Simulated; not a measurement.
# Sn8HO16 (charge +1): nudged elastic band (part 3 of 3)

Continued. System: Sn8HO16 (defect cell, 25 atoms in the cell, total charge +1). Method: DFT PBE, scalar-relativistic, plane waves, PAW, no spin polarisation; cutoff 420 eV, 3×3×3 k-mesh, Gaussian smearing of 0.02 eV. The structure derives from an entry of the Crystallography Open Database.

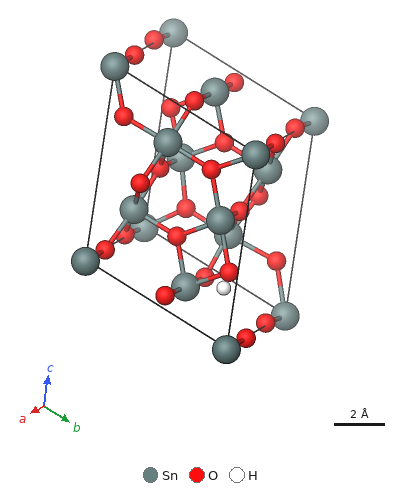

*The structure as given in the input (ball-and-stick view of the cell of the calculation, seen slightly off an axis).*

Output, continued
```
--- NEB band (7 images, 10 band iterations, 417 SCF iterations) ---
  forward barrier  = 0.741887 eV
  backward barrier = 0.741887 eV
  lagrangian_above_aufbau_ev (what the smearing adds, to first order; not taken off the barriers): saddle image -0.000000 eV, end points -0.000000 and -0.000000 eV
  climbing image's point = of an order that was not read
  energies are F+E_penalty+E_count in eV, relative to image 0
  image     s (Å)  Δ vs image 0  max|band force component| (eV/Å)
      0    0.0000      0.000000                                 —
      1    0.3882      0.074478                          4.023e-3
      2    0.7765      0.326178                          1.435e-2
  *   3    1.1649      0.741887                          4.216e-2
      4    1.6034      0.370178                          1.659e-2
      5    2.0418      0.089220                          4.376e-3
      6    2.4802      0.000000                                 —
  climbing-image geometry (image 3):
  cell:  # Å, volume = 301.8396 Å³
    - [-4.8274195315, -4.8274195315, 0.0]
    - [4.8274195315, -4.8274195315, 0.0]
    - [0.0, 4.8274195315, 6.4761384825]
  atoms:
    - { symbol: Sn, position: [0.5045036550963704, 0.5008665791664995, 0.0040986198996216805] }
    - { symbol: Sn, position: [0.7464681215546578, 0.7446987458531855, 0.5003087309559402] }
    - { symbol: Sn, position: [-0.007935977551999044, -0.007963661152294289, -0.0016403461184383934] }
    - { symbol: Sn, position: [0.27974226721320355, 0.2734352700652403, 0.5122959609853551] }
    - { symbol: Sn, position: [0.12302493220306779, 0.6153799817145419, 0.2505044240316147] }
    - { symbol: Sn, position: [0.3680580703452726, 0.8792323980698753, 0.7473217092990626] }
    - { symbol: Sn, position: [0.6136274397697661, 0.11979260512418256, 0.24047460854069533] }
    - { symbol: Sn, position: [0.8843162331017808, 0.3666405517117197, 0.7536099899364614] }
    - { symbol: O, position: [0.19654822463492594, 0.5049100836089205, 0.00356225858314271] }
    - { symbol: O, position: [0.43959016612975543, 0.7482876369888046, 0.4986476170145559] }
    - { symbol: O, position: [0.6869522193152119, -0.0001786675932724164, -0.004516205233891219] }
    - { symbol: O, position: [0.9484965018565581, 0.20094440804083305, 0.4768923666692067] }
    - { symbol: O, position: [0.13457289870662947, 0.31086658026085806, 0.2497811856042405] }
    - { symbol: O, position: [0.3789530338252637, 0.5771935157352451, 0.7573621022903578] }
    - { symbol: O, position: [0.6252293235365807, 0.8166809320141031, 0.25101407565463724] }
    - { symbol: O, position: [0.8765645321947446, 0.062059752255459344, 0.7505650076932185] }
    - { symbol: O, position: [0.8087504869709605, 0.49250338038069286, -0.00023782148477199044] }
    - { symbol: O, position: [0.052879960513861346, 0.7392441081392565, 0.4993526064613713] }
    - { symbol: O, position: [0.29780888194966854, -0.00793921530560568, -0.0010146512288213318] }
    - { symbol: O, position: [0.57066382536593, 0.24580794928886882, 0.5014219105010385] }
    - { symbol: O, position: [0.09272310988655674, 0.9378899959915118, 0.2684624301605456] }
    - { symbol: O, position: [0.3745524801811849, 0.18624654497834778, 0.7495109519058879] }
    - { symbol: O, position: [0.6254103600916072, 0.42756292474503554, 0.2512580704041676] }
    - { symbol: O, position: [0.87516375555373, 0.6702807757543918, 0.7481490252124212] }
    - { symbol: H, position: [0.9816035772547106, 1.0259359549635982, 0.3677018809623808] }
```

The last band as extended XYZ (Å, eV, eV/Å)
```
25
Lattice="-4.8274 -4.8274 0.0000 4.8274 -4.8274 0.0000 0.0000 4.8274 6.4761" Properties=species:S:1:pos:R:3:forces:R:3 image=0 energy=-57298.31153
Sn   -0.0154   -4.8436    0.0129   -0.0018   0.0006   0.0023
Sn   -0.0157   -4.8435    3.2252    0.0007  -0.0001  -0.0016
Sn    0.0289    0.0047   -0.0750   -0.0005  -0.0005   0.0033
Sn    0.0290    0.0047    3.3131   -0.0014   0.0001  -0.0049
Sn    2.2453   -2.3271    1.6190   -0.0021   0.0031  -0.0005
Sn    2.4167   -2.4114    4.8563    0.0017   0.0001   0.0009
Sn   -2.3419   -2.3961    1.6190   -0.0084   0.0008   0.0001
Sn   -2.4107   -2.4112    4.8579    0.0013  -0.0001  -0.0007
O     1.5171   -3.4040    0.0191   -0.0007   0.0008  -0.0007
O     1.5171   -3.4040    3.2190   -0.0007   0.0006   0.0004
O    -3.2938   -3.3762    0.0083    0.0002  -0.0016   0.0011
O    -3.2938   -3.3763    3.2298    0.0006  -0.0007  -0.0008
O     0.7874   -0.8978    1.6191    0.0024  -0.0024  -0.0004
O     0.8874   -0.9887    4.8886    0.0008   0.0014  -0.0003
O     0.7994   -5.9374    1.6190    0.0031   0.0037   0.0002
O    -3.9401   -0.9886    4.8257    0.0012   0.0007  -0.0007
O    -1.5829   -6.2430    0.0165    0.0006   0.0008  -0.0002
O     3.2446   -1.4158    3.2216    0.0002   0.0009   0.0004
O    -1.5258   -1.3769    0.0062    0.0008  -0.0022  -0.0012
O    -1.5256   -1.3769    3.2319    0.0003  -0.0019   0.0011
O     4.0522   -3.5987    1.6187   -0.0053  -0.0117   0.0019
O    -0.8876    0.9922    4.8731    0.0001  -0.0002   0.0018
O    -0.8642   -3.8435    1.6190    0.0004   0.0009  -0.0004
O    -0.8876   -3.8352    4.8411   -0.0007   0.0004  -0.0013
H    -0.1614   -7.6350    1.6186    0.0071   0.0064   0.0004
25
Lattice="-4.8274 -4.8274 0.0000 4.8274 -4.8274 0.0000 0.0000 4.8274 6.4761" Properties=species:S:1:pos:R:3:forces:R:3 image=1 energy=-57298.23705
Sn   -0.0156   -4.8413    0.0209    0.0044  -0.0108   0.0039
Sn   -0.0092   -4.8080    3.2262   -0.0005  -0.0287   0.0104
Sn    0.0269    0.0230   -0.0684    0.0091  -0.0294  -0.0116
Sn    0.0307   -0.0701    3.3280    0.0184   0.0824   0.0046
Sn    2.2807   -2.3172    1.6096   -0.0550   0.0033   0.0128
Sn    2.4480   -2.4114    4.8501   -0.0181  -0.0028   0.0187
Sn   -2.3643   -2.3930    1.6068    0.0229  -0.0064   0.0329
Sn   -2.4479   -2.4201    4.8513    0.0478   0.0017   0.0137
O     1.4940   -3.3769    0.0206    0.0040  -0.0118   0.0104
O     1.4910   -3.3437    3.2191    0.0009  -0.0230   0.0106
O    -3.3190   -3.3455   -0.0033    0.0077  -0.0094   0.0289
O    -3.3860   -3.3349    3.2097    0.1135  -0.0493   0.0515
O     0.8212   -0.8902    1.6109   -0.0124   0.0222   0.0141
O     0.9383   -0.9692    4.9067   -0.0174  -0.0072   0.0038
O     0.8698   -5.8403    1.6266   -0.0388  -0.0736   0.0126
O    -3.9161   -0.9399    4.8276    0.0092  -0.0287  -0.0024
O    -1.5456   -6.2771    0.0028   -0.0100   0.0043   0.0225
O     3.2931   -1.4285    3.2155   -0.0125  -0.0109   0.0036
O    -1.4905   -1.3988    0.0049   -0.0075   0.0011   0.0140
O    -1.5124   -1.4371    3.2366    0.0240   0.0390   0.0094
O     4.0332   -3.6530    1.6794   -0.0415  -0.0060  -0.0410
O    -0.9063    0.9461    4.8682    0.0045   0.0220   0.0223
O    -0.9151   -3.8654    1.6166    0.0350  -0.0005   0.0102
O    -0.9329   -3.8543    4.8438    0.0348  -0.0039   0.0101
H    -0.1332   -7.7596    1.8631   -0.1226   0.1265  -0.2661
25
Lattice="-4.8274 -4.8274 0.0000 4.8274 -4.8274 0.0000 0.0000 4.8274 6.4761" Properties=species:S:1:pos:R:3:forces:R:3 image=2 energy=-57297.98535
Sn   -0.0189   -4.8345    0.0245   -0.0013  -0.0052   0.0202
Sn   -0.0077   -4.7861    3.2298    0.0057  -0.0146   0.0062
Sn    0.0180    0.0462   -0.0478    0.0499  -0.0708  -0.0771
Sn    0.0134   -0.1520    3.3322    0.1241   0.1108   0.0537
Sn    2.3345   -2.3246    1.6089   -0.1075   0.0704  -0.0069
Sn    2.4666   -2.4126    4.8423    0.0054  -0.0073   0.0378
Sn   -2.3860   -2.3881    1.5851   -0.0044  -0.0296   0.1000
Sn   -2.4894   -2.4214    4.8511    0.0319  -0.0593  -0.0548
O     1.4929   -3.3704    0.0242    0.0181  -0.0168   0.0413
O     1.4925   -3.3240    3.2184    0.0051   0.0000  -0.0003
O    -3.3207   -3.3377   -0.0215    0.0010  -0.0091   0.0493
O    -3.4923   -3.2893    3.1691    0.3237  -0.1150   0.2451
O     0.8362   -0.9160    1.6083   -0.0357   0.0698   0.0096
O     0.9573   -0.9663    4.9137    0.0043  -0.0274   0.0489
O     0.9101   -5.7720    1.6243   -0.0274  -0.0767   0.0252
O    -3.9234   -0.9152    4.8406    0.0298  -0.0296  -0.0273
O    -1.5336   -6.2837   -0.0087   -0.0129  -0.0122   0.0078
O     3.3081   -1.4170    3.2211   -0.0083  -0.0127  -0.0085
O    -1.4802   -1.4004    0.0005   -0.0017   0.0069   0.0443
O    -1.5368   -1.4809    3.2389    0.0840   0.0969   0.0086
O     4.0769   -3.6514    1.7322    0.0059   0.0685   0.0216
O    -0.9086    0.9221    4.8575    0.0053   0.0210   0.0453
O    -0.9444   -3.8690    1.6185    0.0399  -0.0061   0.0082
O    -0.9649   -3.8526    4.8452    0.0735  -0.0197   0.0333
H    -0.0125   -7.8866    2.1346   -0.6084   0.0676  -0.6315
25
Lattice="-4.8274 -4.8274 0.0000 4.8274 -4.8274 0.0000 0.0000 4.8274 6.4761" Properties=species:S:1:pos:R:3:forces:R:3 image=3 energy=-57297.56964
Sn   -0.0176   -4.8336    0.0265   -0.0104   0.0189   0.0103
Sn   -0.0085   -4.7833    3.2401    0.0053  -0.0024  -0.0104
Sn   -0.0001    0.0688   -0.0106   -0.0088   0.0054   0.0233
Sn   -0.0304   -0.1974    3.3177    0.0354  -0.0231  -0.0268
Sn    2.3768   -2.3553    1.6223    0.0181  -0.0221   0.0003
Sn    2.4677   -2.4136    4.8398    0.0040  -0.0175   0.0190
Sn   -2.3839   -2.3797    1.5573   -0.0131  -0.0079  -0.0107
Sn   -2.4990   -2.4009    4.8805    0.0058  -0.0050   0.0125
O     1.4886   -3.3690    0.0231   -0.0042  -0.0051  -0.0009
O     1.4902   -3.3272    3.2293   -0.0077   0.0061   0.0138
O    -3.3171   -3.3371   -0.0292    0.0012  -0.0051  -0.0024
O    -3.6087   -3.2467    3.0884   -0.0113   0.0151  -0.0168
O     0.8510   -0.9445    1.6176   -0.0096   0.0096   0.0114
O     0.9570   -0.9596    4.9048   -0.0111   0.0060  -0.0093
O     0.9242   -5.7490    1.6256    0.0075  -0.0214   0.0065
O    -3.9320   -0.9078    4.8608   -0.0116   0.0082  -0.0094
O    -1.5267   -6.2828   -0.0015    0.0005   0.0044  -0.0038
O     3.3134   -1.4133    3.2339    0.0060   0.0058  -0.0138
O    -1.4760   -1.4042   -0.0066    0.0059   0.0046  -0.0171
O    -1.5682   -1.5209    3.2473   -0.0123   0.0016   0.0059
O     4.0800   -3.6792    1.7386   -0.0166   0.0297  -0.0051
O    -0.9090    0.9110    4.8539   -0.0044   0.0059   0.0067
O    -0.9551   -3.8702    1.6272    0.0047   0.0005  -0.0027
O    -0.9891   -3.8489    4.8451    0.0080  -0.0079  -0.0004
H     0.2140   -7.9162    2.3813    0.0188  -0.0042   0.0199
25
Lattice="-4.8274 -4.8274 0.0000 4.8274 -4.8274 0.0000 0.0000 4.8274 6.4761" Properties=species:S:1:pos:R:3:forces:R:3 image=4 energy=-57297.94135
Sn   -0.0101   -4.8376    0.0194    0.0083   0.0032  -0.0326
Sn   -0.0119   -4.7798    3.2491   -0.0067   0.0119  -0.0023
Sn   -0.0134    0.0700    0.0098   -0.0387   0.0088   0.0210
Sn   -0.0699   -0.1944    3.2811   -0.0730  -0.0049  -0.1000
Sn    2.3918   -2.3930    1.6315    0.0289  -0.0765  -0.0051
Sn    2.4541   -2.4178    4.8390   -0.0267  -0.0078  -0.0154
Sn   -2.3628   -2.3731    1.5347    0.0294   0.0133  -0.0656
Sn   -2.4780   -2.3806    4.9164    0.0392   0.0473   0.0488
O     1.4739   -3.3650    0.0187   -0.0336   0.0110  -0.0255
O     1.4771   -3.3305    3.2424   -0.0323   0.0021   0.0054
O    -3.3238   -3.3376   -0.0213   -0.0141   0.0057  -0.0074
O    -3.6024   -3.2565    3.1018    0.0105  -0.0079   0.0017
O     0.8701   -0.9599    1.6234    0.0340  -0.0203  -0.0008
O     0.9484   -0.9510    4.8800   -0.0256   0.0251  -0.0764
O     0.9218   -5.7678    1.6350   -0.0104  -0.0289  -0.0042
O    -3.9312   -0.9088    4.8688   -0.0065   0.0067  -0.0051
O    -1.5135   -6.2858    0.0176    0.0203  -0.0001   0.0130
O     3.3454   -1.4476    3.2336    0.0588  -0.0577  -0.0220
O    -1.4710   -1.4228   -0.0275    0.0102  -0.0248  -0.0650
O    -1.5800   -1.5496    3.2522   -0.0289  -0.0479  -0.0117
O     3.9686   -3.8030    1.6931   -0.2248  -0.2283  -0.1140
O    -0.9177    0.9037    4.8477   -0.0226  -0.0064  -0.0296
O    -0.9561   -3.8785    1.6288   -0.0053  -0.0101  -0.0149
O    -1.0012   -3.8561    4.8467   -0.0276  -0.0077  -0.0165
H     0.3876   -7.7145    2.6609    0.3371   0.3944   0.5239
25
Lattice="-4.8274 -4.8274 0.0000 4.8274 -4.8274 0.0000 0.0000 4.8274 6.4761" Properties=species:S:1:pos:R:3:forces:R:3 image=5 energy=-57298.22231
Sn   -0.0045   -4.8392    0.0079    0.0029   0.0021  -0.0203
Sn   -0.0165   -4.7698    3.2475   -0.0068   0.0163  -0.0129
Sn   -0.0109    0.0423    0.0073   -0.0037  -0.0257  -0.0130
Sn   -0.0895   -0.1756    3.2529   -0.0190   0.0177  -0.0397
Sn    2.4038   -2.4171    1.6316    0.0090  -0.0237  -0.0105
Sn    2.4387   -2.4238    4.8385   -0.0188  -0.0027  -0.0094
Sn   -2.3755   -2.3785    1.5313   -0.0160  -0.0027  -0.0139
Sn   -2.4513   -2.3814    4.9273    0.0286   0.0008  -0.0020
O     1.4562   -3.3512    0.0162   -0.0193   0.0168  -0.0112
O     1.4620   -3.3225    3.2428   -0.0174   0.0101  -0.0107
O    -3.3495   -3.3328   -0.0176   -0.0255   0.0087  -0.0079
O    -3.5930   -3.2427    3.1697    0.0057   0.0186   0.0563
O     0.9098   -0.9484    1.6290    0.0379   0.0147  -0.0019
O     0.9522   -0.9370    4.8530    0.0007   0.0165  -0.0406
O     0.9254   -5.7669    1.6372    0.0013   0.0046  -0.0100
O    -3.9138   -0.9082    4.8613    0.0127   0.0047  -0.0167
O    -1.4876   -6.3060    0.0276    0.0222  -0.0174  -0.0017
O     3.4159   -1.5187    3.2304    0.0700  -0.0667  -0.0112
O    -1.4616   -1.4582   -0.0389    0.0097  -0.0291  -0.0230
O    -1.5636   -1.5755    3.2465    0.0120  -0.0223  -0.0171
O     3.8887   -3.9067    1.6595   -0.0799  -0.0994  -0.0462
O    -0.9434    0.8840    4.8430   -0.0270  -0.0168  -0.0136
O    -0.9762   -3.8975    1.6252   -0.0230  -0.0146  -0.0129
O    -1.0089   -3.8827    4.8497   -0.0105  -0.0225  -0.0087
H     0.4430   -7.5005    2.9739    0.0544   0.2121   0.2993
25
Lattice="-4.8274 -4.8274 0.0000 4.8274 -4.8274 0.0000 0.0000 4.8274 6.4761" Properties=species:S:1:pos:R:3:forces:R:3 image=6 energy=-57298.31153
Sn   -0.0024   -4.8244   -0.0008   -0.0001   0.0017   0.0009
Sn   -0.0176   -4.7556    3.2381   -0.0008  -0.0084   0.0001
Sn   -0.0025    0.0030    0.0008    0.0001   0.0013  -0.0007
Sn   -0.0866   -0.1684    3.2381   -0.0031  -0.0021  -0.0005
Sn    2.4299   -2.4291    1.6319   -0.0006  -0.0018   0.0022
Sn    2.4298   -2.4294    4.8442    0.0001   0.0007  -0.0016
Sn   -2.4184   -2.3848    1.5440    0.0005  -0.0005   0.0033
Sn   -2.4184   -2.3847    4.9322   -0.0002  -0.0014  -0.0049
O     1.4215   -3.3013    0.0159    0.0002   0.0001   0.0018
O     1.4298   -3.2779    3.2380   -0.0009   0.0004  -0.0004
O    -3.4059   -3.3013   -0.0160   -0.0004  -0.0007  -0.0013
O    -3.6424   -3.1889    3.2377    0.0117  -0.0053   0.0019
O     0.9903   -0.8966    1.6381   -0.0008  -0.0007  -0.0007
O     0.9903   -0.8967    4.8380   -0.0006  -0.0007   0.0004
O     0.9625   -5.7076    1.6273    0.0016   0.0002   0.0011
O    -3.8648   -0.8801    4.8488    0.0007   0.0006  -0.0008
O    -1.4250   -6.3538    0.0315   -0.0014   0.0007  -0.0003
O     3.5237   -1.6143    3.2381   -0.0037   0.0031   0.0002
O    -1.4251   -1.5264   -0.0314   -0.0007   0.0012  -0.0007
O    -1.5159   -1.6263    3.2381    0.0024   0.0024  -0.0004
O     3.8293   -3.9966    1.6355   -0.0008   0.0006  -0.0002
O    -0.9979    0.8309    4.8406   -0.0009   0.0002   0.0004
O    -1.0368   -3.9395    1.6252    0.0022   0.0008  -0.0012
O    -1.0368   -3.9394    4.8509    0.0019   0.0003   0.0011
H     0.3939   -7.4025    3.2376   -0.0064   0.0071   0.0004
```

Key numbers

```tsv
quantity	value
outcome	converged
highest image above the start	0.742 eV
highest image above the end	0.742 eV
electrons treated	208
wall time	21 min (CPU time 54 min)
peak memory	2.9 GiB
```

Notes

Whether the highest image is a saddle point, and of what order, was not checked.
